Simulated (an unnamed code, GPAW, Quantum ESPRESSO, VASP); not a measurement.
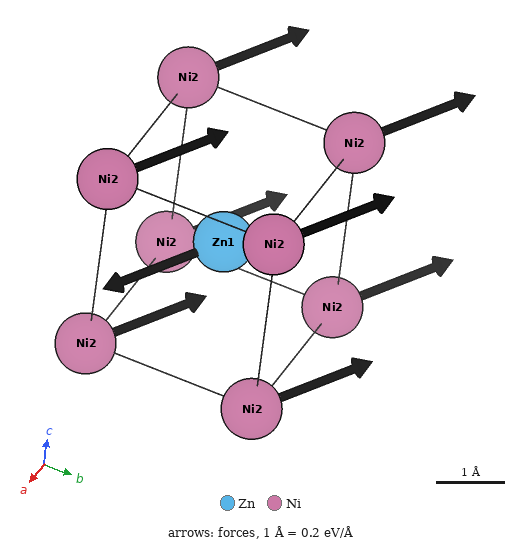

ZnNi (2 atoms) with its atoms moved off their places at random, by some hundredths of an ångström. The arrows are the forces from GPAW (PAW data 1.2.1). The parent cell is a structure as deposited in the Crystallography Open Database.

```
Zn Ni
1.0
     2.75418    0.00000    0.00000
     0.00000    2.75418    0.00000
     0.00000    0.00000    3.21400
Zn Ni
1 1
Direct
  0.48551 0.49904 0.49422
  0.00326 0.98604 0.99205
```

The same cell was run in four programs or potential sets. Alike in all runs: functional PBE; k mesh 10 × 10 × 8 on the run's cell of 2 atoms; occupations fermi-dirac, width 0.05 eV; collinear spin, ferromagnetic start; no spin-orbit coupling. The table gives the Cartesian components of the force on Zn1; with the net force removed, that on Ni2 is equal and opposite.

| program | Fx on Zn1 (eV/Å) | Fy on Zn1 (eV/Å) | Fz on Zn1 (eV/Å) |
| --- | --- | --- | --- |
| GPAW (PAW data 1.2.1) | 0.255 | -0.188 | -0.049 |
| VASP (PBE potentials, release 64 Zn, Ni) | 0.250 | -0.183 | -0.048 |
| unnamed-code LAPW (all-electron) | 0.248 | -0.182 | -0.048 |
| Quantum ESPRESSO (SSSP 1.3 efficiency) | ? | ? | ? |

**Estimate the row of Quantum ESPRESSO (SSSP 1.3 efficiency).**

(0.248, -0.183, -0.048) eV/Å on Zn1. The medians of the other rows are 0.250, -0.183, -0.048 eV/Å.

**How well do the programs agree?**

The size of the force spans 0.311 to 0.321 eV/Å. Against the median force vectors, the rows deviate by 0.001 eV/Å rms as a rule, and GPAW (PAW data 1.2.1) most, by 0.008 eV/Å. With one functional throughout, the spread comes from potentials, basis sets and numerical settings. Deviations count direction as well as size.

How long it took:

|  | GPAW | VASP | unnamed code | Quantum ESPRESSO |
| --- | --- | --- | --- | --- |
| wall time | – | – | 90 s | – |
| run on | – | – | 2 threads | – |
| processor | – | – | Intel Xeon 6975P-C (Granite Rapids) | – |
| launch command | `OMP_NUM_THREADS=1 python run.py` | `mpirun -np 1 vasp_std > vasp.out` | `dft run input.yaml --threads 2 --pin off --max-ram 5120MiB --backend cpu --events-out ev --progress --plain --runs-dir out` | `OMP_NUM_THREADS=1 mpirun -n 2 pw.x -nk 2 -in pw.in > pw.out` |

Each time is that of a single run on a host shared with other jobs, which can slow it. A time includes anything else that the run computed. The unnamed code was a development build. The version of Quantum ESPRESSO was 7.5.
